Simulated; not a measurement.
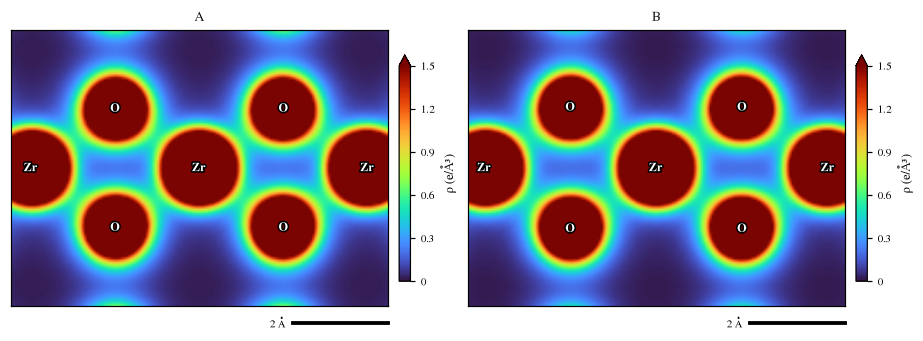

ZrO$_{2}$. The valence charge density (pseudo) of two cells that differ in size, on the (011̄) plane of each (indices in the axes of the calculation cell), at one length scale and on one colour scale; one has 10.5 and the other 11.2 Å³ an atom.

All numbers below come from DFT PBE, scalar-relativistic, plane waves, PAW.

The larger cell:

```yaml
crystal:
  lattice:
    - [0.00000, 2.55790, 2.55790]
    - [2.55790, 0.00000, 2.55790]
    - [2.55790, 2.55790, 0.00000]
  atoms:
    - { symbol: Zr, position: [0.00000, 0.00000, 0.00000] }
    - { symbol: O, position: [0.25000, 0.25000, 0.25000] }
    - { symbol: O, position: [0.75000, 0.75000, 0.75000] }
```

The smaller cell: a = 3.544 Å, b = 3.544 Å, c = 3.544 Å, α = 60.00°, β = 60.00°, γ = 60.00°.

### Which panel shows the smaller cell, and what does the compression change?

Panel A is the smaller cell, by 6 % in volume. From the larger cell to the smaller, the shortest Zr–O contact goes from 2.22 to 2.17 Å, and the density at its midpoint from 0.51 to 0.57 e/Å³; the pressure goes from 0.0 to 17 GPa; the Kohn–Sham gap goes from 3.3 eV to 3.5 eV.

Run times: of two timed runs behind this (PBE single point; inputs of 3 atoms), the shorter took 1.3 s of wall time and the longer 17 s, on one thread of Arm Neoverse V1. Launch command: `dft run input.yaml --threads 1 --pin off --max-ram 2560MiB --backend cpu --events-out ev --progress --plain --runs-dir out`. The hosts were shared with other jobs. The program was a development build.
